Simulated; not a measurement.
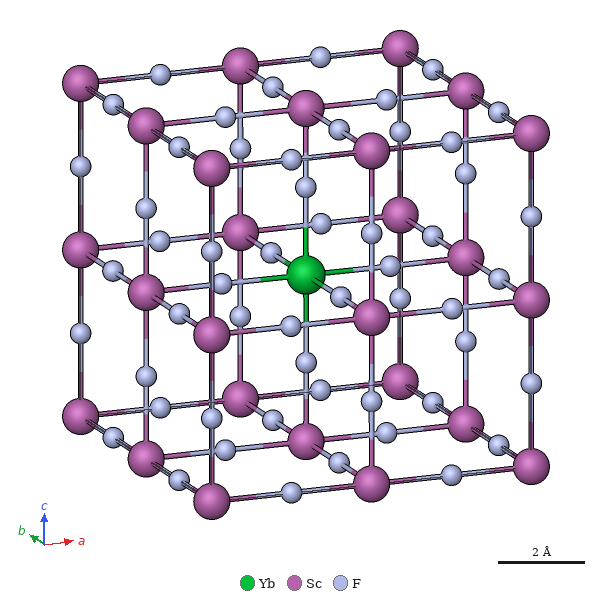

The image is a ball-and-stick drawing of a crystal, viewed slightly off an axis. Lines trace the edges of the supercell. The host is ScF3, in a cell of 32 sites, and the cell carries a charge of -1.

**What kind of defect was put in?**

Ytterbium on a scandium site (a substitutional impurity). It is bonded to six F in an octahedral arrangement at about 2.1 Å.

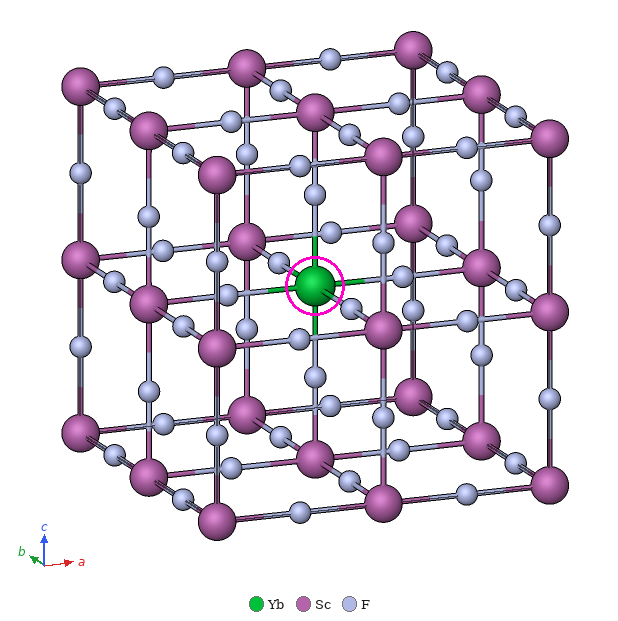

The same cell with a ring at the defect's site.

The atoms were relaxed in the host's cell with the program, DFT PBEsol, scalar-relativistic, plane waves, PAW.

Run time: the PBEsol relaxation behind this (32 atoms in its input) needed 1.7 min of wall time on 8 threads of Arm Neoverse V1, with a peak memory of 2.1 GiB. The machine was shared, so the time is rough. The program was a development build.
